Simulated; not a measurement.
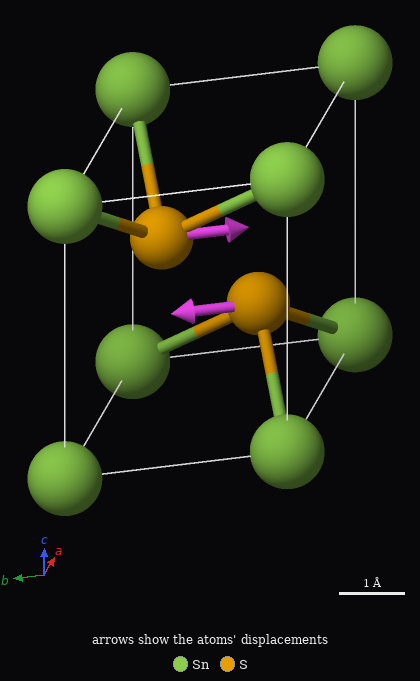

One vibrational mode of solid SnS$_{2}$ relaxed at 12 GPa at the zone centre. The pink arrows give the relative displacements of the atoms. A ball-and-stick model of the cell of the calculation, seen from a free direction.

The calculation used an electronic-structure code, DFT LDA, scalar-relativistic, plane waves, PAW.

The input:
```yaml
crystal:
  lattice:
    - [3.5380016642, 0.0, 0.0]
    - [-1.7690008321, 3.0639993198, 0.0]
    - [0.0, 0.0, 5.01191203]
  atoms:
    - { symbol: Sn, position: [0.0, 0.0, 0.0] }
    - { symbol: S, position: [0.6666666667, 0.3333333333, 0.2912420324] }
    - { symbol: S, position: [0.3333333333, 0.6666666667, 0.7087579676] }
basis:
  ecutwfc: 420
kpoints:
  mp_grid: { grid: [12, 12, 8] }
hamiltonian:
  xc: lda
scf:
  occupations: { method: fermi_dirac, width: 0.15 }
output:
  eigenvalues: true
phonons:
  method: dfpt
  eigenvectors: true
```

Run as
```bash
dft run input.yaml --threads 1 --pin off --max-ram 3072MiB --backend cpu --events-out ev --progress --plain --runs-dir out
```

The frequencies depend somewhat on the k-mesh and the smearing.

Question: Give the symmetry, activity and frequency of this mode.

Answer: This is the E_g mode (doubly degenerate; one member of the set is drawn) at 277 cm⁻¹, optical level 2 of 4, counted from below, Raman-active by symmetry. The Sn atoms stay at rest; atoms of one kind move against one another, with no net shift of their sublattice.

Cost: the LDA phonon run behind this took 2.1 min on one thread of Intel Xeon Platinum 8259CL (Skylake/Cascade Lake), with a peak memory of 1.2 GiB. The host was shared, and the program was a development build.
